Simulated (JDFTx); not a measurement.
## Geometry relaxation of MgB₂ (part 2 of 2)

Continued. System: MgB₂ (3 atoms in the cell). Method: Kohn-Sham DFT of a periodic cell, PBE, SG15-PBE-1.2, no spin polarisation (JDFTx 1.7.0 (patched build)); cutoff 1088.45 eV, 6×6×5 k-mesh, fermi-dirac of 0.05 eV. The structure derives from an entry of the Crystallography Open Database.

### What the program printed, continued
```
-------- Electronic minimization -----------
Will mix electronic density at each iteration.
	FillingsUpdate:  mu: +0.358507313  nElectrons: 16.000000
	FillingsUpdate:  mu: +0.357481273  nElectrons: 16.000000
SCF: Cycle:  0   F: -60.013431046236711   dF: -5.654e-05   |Residual|: 6.803e-03   |deigs|: 2.449e-05
	FillingsUpdate:  mu: +0.357490407  nElectrons: 16.000000
SCF: Cycle:  1   F: -60.013435163294041   dF: -4.117e-06   |Residual|: 3.012e-03   |deigs|: 9.384e-04
	FillingsUpdate:  mu: +0.357503321  nElectrons: 16.000000
SCF: Cycle:  2   F: -60.013436800182831   dF: -1.637e-06   |Residual|: 4.606e-04   |deigs|: 7.597e-04
	FillingsUpdate:  mu: +0.357505475  nElectrons: 16.000000
SCF: Cycle:  3   F: -60.013436873293251   dF: -7.311e-08   |Residual|: 2.149e-04   |deigs|: 1.387e-04
	FillingsUpdate:  mu: +0.357508361  nElectrons: 16.000000
SCF: Cycle:  4   F: -60.013436884571398   dF: -1.128e-08   |Residual|: 1.108e-04   |deigs|: 9.078e-05
	FillingsUpdate:  mu: +0.357507623  nElectrons: 16.000000
SCF: Cycle:  5   F: -60.013436886932197   dF: -2.361e-09   |Residual|: 4.305e-05   |deigs|: 1.957e-05
	FillingsUpdate:  mu: +0.357507819  nElectrons: 16.000000
SCF: Cycle:  6   F: -60.013436887130013   dF: -1.978e-10   |Residual|: 9.733e-06   |deigs|: 4.487e-06
	FillingsUpdate:  mu: +0.357507796  nElectrons: 16.000000
SCF: Cycle:  7   F: -60.013436887159465   dF: -2.945e-11   |Residual|: 1.575e-06   |deigs|: 3.971e-06
SCF: Converged (|Delta E|<1.000000e-09 for 2 iters).

Setting wave functions to eigenvectors of Hamiltonian
# Lattice vectors:
R =
[       5.8359     -2.91795            0  ]
[   6.0425e-14      5.05404            0  ]
[            0            0      6.53627  ]
unit cell volume = 192.786

# Strain tensor in Cartesian coordinates:
[   0.00104585  1.04115e-14            0  ]
[  1.03648e-14   0.00104585            0  ]
[            0            0   -0.0182103  ]

# Stress tensor in Cartesian coordinates [Eh/a0^3]:
[  6.14166e-06            0            0  ]
[            0  6.14166e-06            0  ]
[            0            0  7.44724e-07  ]

# Ionic positions in lattice coordinates:
ion Mg   0.000000000000000   0.000000000000000  -0.000000000000000 1
ion B   0.666666666666667   0.333333333333333   0.500000000000000 1
ion B   0.333333333333333   0.666666666666667   0.500000000000000 1

# Forces in Cartesian coordinates:
force Mg  -0.000000000000000  -0.000000000000000   0.000000000000000 1
force B   0.000000000000000   0.000000000000000   0.000000000000000 1
force B   0.000000000000000   0.000000000000000   0.000000000000000 1

# Energy components:
   Eewald =      -37.1321866899236639
       EH =       15.1755793381131845
     Eloc =      -48.8677439817324810
      Enl =       -8.8046895610075104
      Exc =       -9.1832997568941295
       KE =       28.7991161146842742
-------------------------------------
     Etot =      -60.0132245367603261
       TS =        0.0002123503991380
-------------------------------------
        F =      -60.0134368871594646

LatticeMinimize: Iter:   3  F: -60.013436887159465  |grad|_K:  2.893e-04  alpha:  1.000e+00  linmin:  7.087e-01

-------- Electronic minimization -----------
Will mix electronic density at each iteration.
	FillingsUpdate:  mu: +0.357507796  nElectrons: 16.000000
	FillingsUpdate:  mu: +0.357866709  nElectrons: 16.000000
SCF: Cycle:  0   F: -60.013436407266703   dF: -8.287e-06   |Residual|: 2.240e-03   |deigs|: 2.666e-05
	FillingsUpdate:  mu: +0.357870664  nElectrons: 16.000000
SCF: Cycle:  1   F: -60.013437086249517   dF: -6.790e-07   |Residual|: 1.044e-03   |deigs|: 3.177e-04
	FillingsUpdate:  mu: +0.357871781  nElectrons: 16.000000
SCF: Cycle:  2   F: -60.013437277697392   dF: -1.914e-07   |Residual|: 1.568e-04   |deigs|: 2.786e-04
	FillingsUpdate:  mu: +0.357870864  nElectrons: 16.000000
SCF: Cycle:  3   F: -60.013437288077391   dF: -1.038e-08   |Residual|: 9.120e-05   |deigs|: 1.933e-05
	FillingsUpdate:  mu: +0.357869525  nElectrons: 16.000000
SCF: Cycle:  4   F: -60.013437289385095   dF: -1.308e-09   |Residual|: 2.854e-05   |deigs|: 5.905e-06
	FillingsUpdate:  mu: +0.357868933  nElectrons: 16.000000
SCF: Cycle:  5   F: -60.013437289644450   dF: -2.594e-10   |Residual|: 1.057e-05   |deigs|: 7.250e-06
	FillingsUpdate:  mu: +0.357868793  nElectrons: 16.000000
SCF: Cycle:  6   F: -60.013437289692199   dF: -4.775e-11   |Residual|: 5.399e-06   |deigs|: 1.339e-06
SCF: Converged (|Delta E|<1.000000e-09 for 2 iters).

Setting wave functions to eigenvectors of Hamiltonian
# Lattice vectors:
R =
[      5.83362     -2.91681            0  ]
[  3.77308e-14      5.05206            0  ]
[            0            0      6.53604  ]
unit cell volume = 192.629

# Strain tensor in Cartesian coordinates:
[   0.00065401            0            0  ]
[            0   0.00065401            0  ]
[            0            0   -0.0182451  ]

# Stress tensor in Cartesian coordinates [Eh/a0^3]:
[ -8.82063e-07            0            0  ]
[            0 -8.82063e-07            0  ]
[            0            0  2.69424e-08  ]

# Ionic positions in lattice coordinates:
ion Mg   0.000000000000000   0.000000000000000  -0.000000000000000 1
ion B   0.666666666666667   0.333333333333333   0.500000000000000 1
ion B   0.333333333333333   0.666666666666667   0.500000000000000 1

# Forces in Cartesian coordinates:
force Mg  -0.000000000000000   0.000000000000000  -0.000000000000000 1
force B   0.000000000000000   0.000000000000000  -0.000000000000000 1
force B  -0.000000000000000  -0.000000000000000   0.000000000000000 1

# Energy components:
   Eewald =      -37.1422729660183677
       EH =       15.1710610872536282
     Eloc =      -48.8545680777274356
      Enl =       -8.8050508723656709
      Exc =       -9.1840208576206113
       KE =       28.8016275306047369
-------------------------------------
     Etot =      -60.0132241558737149
       TS =        0.0002131338184868
-------------------------------------
        F =      -60.0134372896921988

LatticeMinimize: Iter:   4  F: -60.013437289692199  |grad|_K:  4.138e-05  alpha:  1.000e+00  linmin:  9.963e-01

-------- Electronic minimization -----------
Will mix electronic density at each iteration.
	FillingsUpdate:  mu: +0.357868793  nElectrons: 16.000000
	FillingsUpdate:  mu: +0.357828389  nElectrons: 16.000000
SCF: Cycle:  0   F: -60.013437278630732   dF: -1.170e-07   |Residual|: 2.310e-04   |deigs|: 1.256e-06
	FillingsUpdate:  mu: +0.357827142  nElectrons: 16.000000
SCF: Cycle:  1   F: -60.013437295199331   dF: -1.657e-08   |Residual|: 1.212e-04   |deigs|: 3.176e-05
	FillingsUpdate:  mu: +0.357827644  nElectrons: 16.000000
SCF: Cycle:  2   F: -60.013437297326774   dF: -2.127e-09   |Residual|: 1.106e-05   |deigs|: 3.386e-05
	FillingsUpdate:  mu: +0.357827721  nElectrons: 16.000000
SCF: Cycle:  3   F: -60.013437297437534   dF: -1.108e-10   |Residual|: 5.656e-06   |deigs|: 1.890e-06
	FillingsUpdate:  mu: +0.357827979  nElectrons: 16.000000
SCF: Cycle:  4   F: -60.013437297457195   dF: -1.966e-11   |Residual|: 1.482e-06   |deigs|: 1.082e-06
SCF: Converged (|Delta E|<1.000000e-09 for 2 iters).

Setting wave functions to eigenvectors of Hamiltonian
# Lattice vectors:
R =
[      5.83389     -2.91695            0  ]
[  4.04485e-14       5.0523            0  ]
[            0            0      6.53602  ]
unit cell volume = 192.646

# Strain tensor in Cartesian coordinates:
[   0.00070099            0            0  ]
[            0   0.00070099            0  ]
[            0            0    -0.018248  ]

# Stress tensor in Cartesian coordinates [Eh/a0^3]:
[  1.35601e-08            0            0  ]
[            0  1.35601e-08            0  ]
[            0            0  5.06332e-08  ]

# Ionic positions in lattice coordinates:
ion Mg   0.000000000000000   0.000000000000000   0.000000000000000 1
ion B   0.666666666666667   0.333333333333333   0.500000000000000 1
ion B   0.333333333333333   0.666666666666667   0.500000000000000 1

# Forces in Cartesian coordinates:
force Mg   0.000000000000000   0.000000000000000  -0.000000000000000 1
force B   0.000000000000000  -0.000000000000000  -0.000000000000000 1
force B   0.000000000000000   0.000000000000000   0.000000000000000 1

# Energy components:
   Eewald =      -37.1411527990334633
       EH =       15.1715722095715417
     Eloc =      -48.8560384197208535
      Enl =       -8.8050109117523814
      Exc =       -9.1839391443016964
       KE =       28.8013447878024174
-------------------------------------
     Etot =      -60.0132242774344178
       TS =        0.0002130200227767
-------------------------------------
        F =      -60.0134372974571946

LatticeMinimize: Iter:   5  F: -60.013437297457195  |grad|_K:  1.796e-06  alpha:  1.000e+00  linmin:  3.130e-01
LatticeMinimize: Converged (|Delta F|<1.000000e-06 for 2 iters).

Dumping 'run.eigStats' ...
	eMin: -2.400680 at state 0 ( [ +0.000000 +0.000000 +0.000000 ] spin 0 )
	HOMO: +0.354330 at state 17 ( [ +0.166667 +0.333333 +0.400000 ] spin 0 )
	mu  : +0.357828
	LUMO: +0.366094 at state 19 ( [ +0.333333 +0.333333 +0.200000 ] spin 0 )
	eMax: +0.900093 at state 3 ( [ +0.000000 +0.166667 +0.000000 ] spin 0 )
	HOMO-LUMO gap: +0.011763
	Optical gap  : +0.086293 at state 10 ( [ +0.000000 +0.500000 +0.200000 ] spin 0 )
Done!
```

### Trajectory as extended XYZ (Å, eV, eV/Å), 6 frames, from step=0 to step=5
```
3
Lattice="3.0850 0.0000 0.0000 -1.5425 2.6717 0.0000 0.0000 0.0000 3.5230" Properties=species:S:1:pos:R:3:forces:R:3 step=0 energy=-1633.04011
Mg    0.0000    0.0000    0.0000    0.0000   0.0000   0.0000
B     1.5425    0.8906    1.7615    0.0000   0.0000   0.0000
B     0.0000    1.7811    1.7615    0.0000   0.0000   0.0000
3
Lattice="3.0850 0.0000 0.0000 -1.5425 2.6717 0.0000 0.0000 0.0000 3.5125" Properties=species:S:1:pos:R:3:forces:R:3 step=1 energy=-1633.04263
Mg    0.0000    0.0000    0.0000    0.0000   0.0000   0.0000
B     1.5425    0.8906    1.7563    0.0000   0.0000   0.0000
B     0.0000    1.7811    1.7563    0.0000   0.0000   0.0000
3
Lattice="3.0861 0.0000 0.0000 -1.5431 2.6727 0.0000 0.0000 0.0000 3.4549" Properties=species:S:1:pos:R:3:forces:R:3 step=2 energy=-1633.04878
Mg    0.0000    0.0000    0.0000    0.0000   0.0000   0.0000
B     1.5431    0.8909    1.7275    0.0000   0.0000   0.0000
B     0.0000    1.7818    1.7275    0.0000   0.0000   0.0000
3
Lattice="3.0882 0.0000 0.0000 -1.5441 2.6745 0.0000 0.0000 0.0000 3.4588" Properties=species:S:1:pos:R:3:forces:R:3 step=3 energy=-1633.04881
Mg    0.0000    0.0000    0.0000    0.0000   0.0000   0.0000
B     1.5441    0.8915    1.7294    0.0000   0.0000   0.0000
B     0.0000    1.7830    1.7294    0.0000   0.0000   0.0000
3
Lattice="3.0870 0.0000 0.0000 -1.5435 2.6734 0.0000 0.0000 0.0000 3.4587" Properties=species:S:1:pos:R:3:forces:R:3 step=4 energy=-1633.04882
Mg    0.0000    0.0000    0.0000    0.0000   0.0000   0.0000
B     1.5435    0.8911    1.7294    0.0000   0.0000   0.0000
B     0.0000    1.7823    1.7294    0.0000   0.0000   0.0000
3
Lattice="3.0872 0.0000 0.0000 -1.5436 2.6736 0.0000 0.0000 0.0000 3.4587" Properties=species:S:1:pos:R:3:forces:R:3 step=5 energy=-1633.04882
Mg    0.0000    0.0000    0.0000    0.0000   0.0000   0.0000
B     1.5436    0.8912    1.7294    0.0000   0.0000   0.0000
B     0.0000    1.7824    1.7294    0.0000   0.0000   0.0000
```

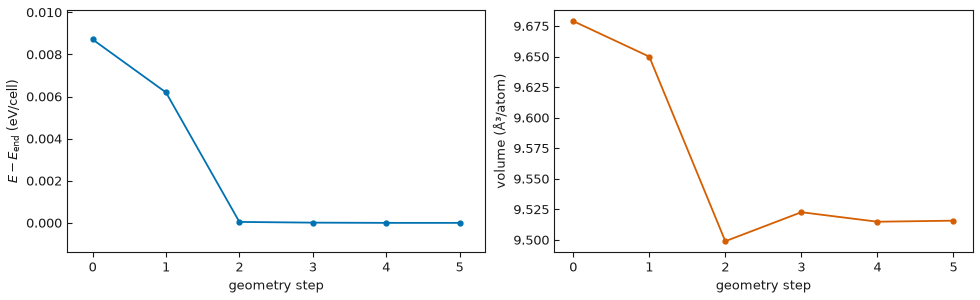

**Figure 1.** Progress of the relaxation, step by step (steps are counted from 0).

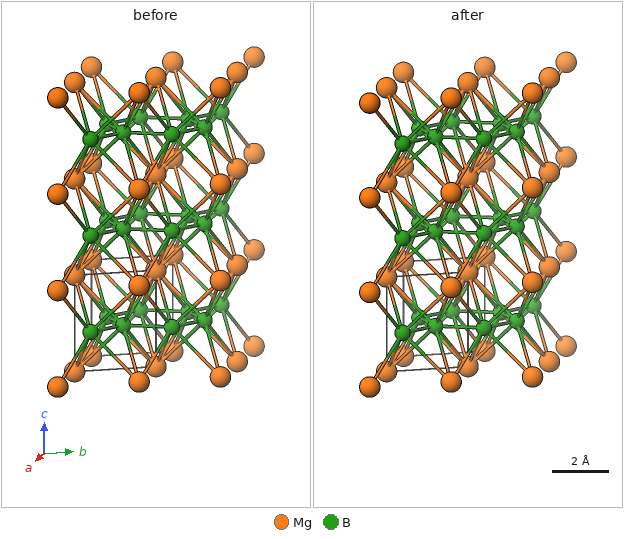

**Figure 2.** Before (left) and after (right) the relaxation, at one scale (ball-and-stick view of the cell of the calculation, repeated 2 × 2 × 3, seen slightly off an axis). After 5 geometry steps the energy has fallen by 8.7 meV per cell of the calculation. All forces vanish by symmetry, so only the cell relaxes. No atom moves by more than 0.005 Å relative to the cell. Cell: a = b 3.085 → 3.087 Å (+0.1 %), c 3.523 → 3.459 Å (−1.8 %). Volume −1.7 %. Among the contacts that change: Mg1–B2 2.505 → 2.483 Å. The space group stays P6/mmm (No. 191). (Atoms are counted from 1 in the order of the input.)

The run was set up as follows.

### Input file
```
lattice \
    5.8298050945    -2.9149025472     0.0000000000 \
    0.0000000000     5.0487593110     0.0000000000 \
    0.0000000000     0.0000000000     6.6575051371
coords-type Lattice
ion Mg     0.0000000000     0.0000000000     0.0000000000 1
ion B      0.6666666667     0.3333333333     0.5000000000 1
ion B      0.3333333333     0.6666666667     0.5000000000 1

ion-species pseudo/Mg.upf
ion-species pseudo/B.upf
elec-cutoff 40 320
elec-ex-corr gga-PBE
kpoint-folding 6 6 5
elec-smearing Fermi 0.0018374661
elec-n-bands 14
electronic-SCF nIterations 100 energyDiffThreshold 1e-09
electronic-minimize nIterations 30 energyDiffThreshold 1e-7
forces-output-coords Cartesian
lattice-minimize nIterations 40 energyDiffThreshold 1e-6

dump-name run.$VAR
dump End Ecomponents EigStats BandEigs Kpoints Forces Stress
```

Command:
```bash
jdftx -c 1 -i MgB2.in -o MgB2.out
```

### Summary

```csv
quantity,value
outcome,converged
space group (tolerance 0.01 Å),P6/mmm (191)
electrons treated,16
free energy,−1633.0488 eV
Fermi energy,9.737 eV
gap on the k-point mesh,none (metallic)
pressure,0.00 GPa
final volume,28.55 Å³
largest force (length of the vector) at the end,under 0.001 eV/Å
final cell,"a = 3.087 Å, b = 3.087 Å, c = 3.459 Å, α = 90.00°, β = 90.00°, γ = 120.00°"
hardware,"1 thread of Intel Xeon (Granite Rapids), 32 GiB of memory available, shared host"
```

### Notes

Points of doubt noted for this run: coarse mesh.
